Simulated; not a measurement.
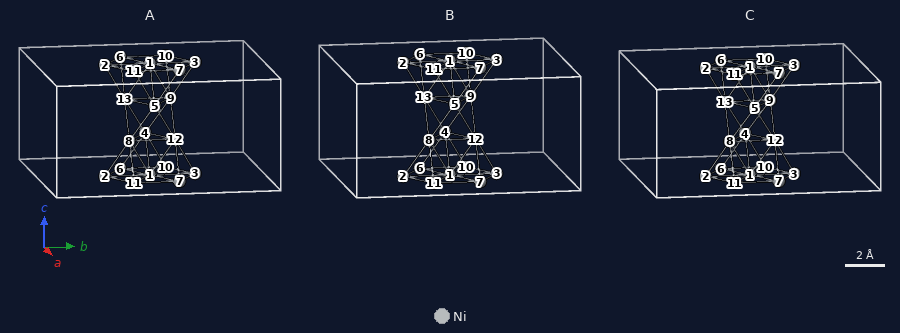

3 geometries from one relaxation of a wire of composition Ni, in shuffled order. A ball-and-stick model of the cell of the calculation, with the vacuum cut short, seen slightly off an axis.

Case: wire along [1 1 1], 13 atoms a period.

All numbers below come from DFT PBE, scalar-relativistic, plane waves, PAW. Set-up: plane-wave cutoff 420 eV; k-point mesh 1 × 1 × 9; occupations gaussian; smearing width 0.05 eV; collinear spin; cell relaxed at fixed a, b, alpha, beta, gamma; force threshold 0.02 eV/Å; at most 45 steps.

Put them in the order of the run, from the start to the converged end.

Answer. B, A, C. They are steps 0, 1, 5, at +0.971 eV per cell of the calculation, +0.235 eV per cell of the calculation relative to the last. Over 4 accepted moves (5 points after the start) the energy falls by 0.971 eV per cell of the calculation. The largest force component goes from 1.2 to 0.0013 eV/Å. At 1 point the geometry stayed and the basis and grid were re-selected for the new cell (energy shift of 4.9 meV per cell of the calculation at most each time). The largest moves, 0.12 Å, are those of Ni2, Ni3, Ni6, Ni7, Ni10 and Ni11. Along the periodic axis the drawn cell goes c 6.094 → 5.795 Å (−4.9 %). Some distances before and after: Ni4–Ni13 2.488 → 2.342 Å, Ni1–Ni10 2.488 → 2.372 Å, Ni2–Ni13 2.488 → 2.381 Å, Ni1–Ni12 2.488 → 2.404 Å.

Limits of the set-up: the k-point mesh may be coarse for a cell with partly filled bands.

The PBE cell relaxation behind this (13 atoms in its input) needed 3.7 min of wall time on 4 threads of Intel Xeon 6975P-C (Granite Rapids), with a peak memory of 3.7 GiB. Command: `dft run input.yaml --threads 4 --pin off --max-ram 11264MiB --backend cpu --events-out ev --progress --plain --runs-dir out`. The host was shared with other jobs. The program was a development build.
